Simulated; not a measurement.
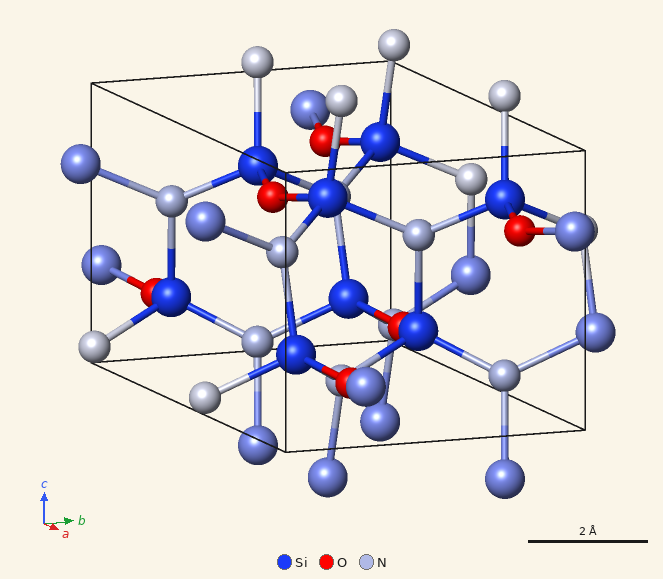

We look at a ball-and-stick model of the crystal slightly off an axis. The frame is the conventional unit cell; atoms at its boundary are shown with their periodic copies. Atoms outside the box are added where they are bonded to one inside, in fainter colours. Cell: a = 8.85 Å, b = 5.45 Å, c = 4.81 Å, α = 90.00°, β = 90.00°, γ = 90.00°.

The model is a structure as deposited in the Crystallography Open Database, scaled to 98.6 % of the listed volume; its atoms and cell weren't optimised. The program was used for an electronic-structure calculation on it.

### State composition, symmetry and coordination.

The compound is Si$_{2}$N$_{2}$O. The atoms follow space group Cmc2_1 (No. 36); the Bravais lattice is base-centred orthorhombic. Cell content 8 Si, 8 N, 4 O; Z = 4. Each Si has three N and one O in a distorted tetrahedral arrangement (about 1.7 Å to N, 1.6 Å to O). O sits among two Si in a bent arrangement at about 1.6 Å. About every N there are three Si in a distorted trigonal planar arrangement at about 1.7 Å. The bonds build a three-dimensional framework.

Theory: DFT, PAW plane waves, r2SCAN. Numerical settings: a basis cut at 500 eV, k-points about 0.26 Å⁻¹ apart, Fermi-Dirac smearing of 0.1 eV, no spin polarisation.

### Metal or not?

An insulator at this level, with a gap of 5.89 eV on the k-mesh.

### What does a Bader analysis give?

Si +3.26 e; N -2.42 e; O -1.69 e.

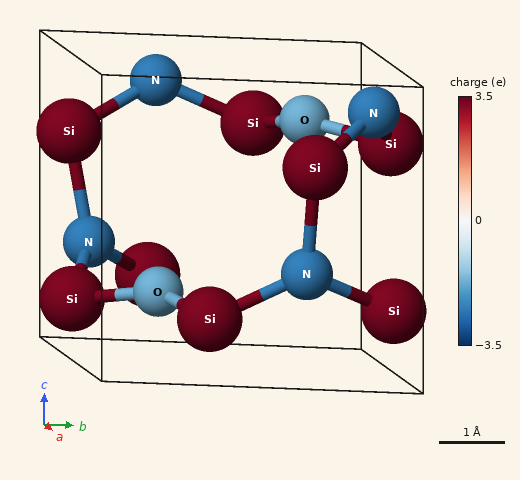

The atoms coloured by those charges. The run's cell of 10 atoms is drawn, so axes and origin can differ from the first picture.

### Does the calculation find this structure at rest?

No. The largest force is 2.07 eV/Å, on Si. The pressure is 3.7 GPa. The stress isn't hydrostatic: its largest component is 9.4 GPa in size.

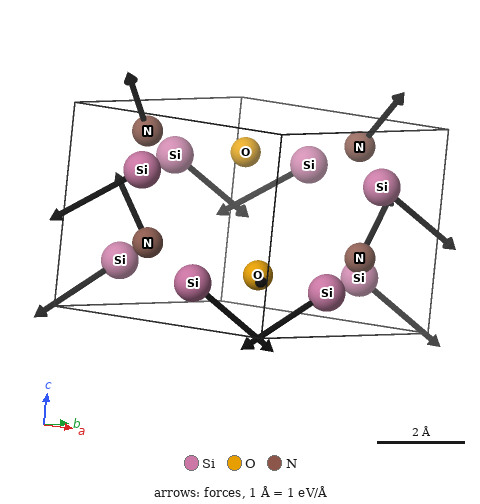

The forces as arrows. The run's cell of 10 atoms is drawn, so axes and origin can differ from the first picture.

Time and hardware: the run behind this (10 atoms in its input) took 2.4 min (wall time) on one thread (processor not recorded). The program was a development build.
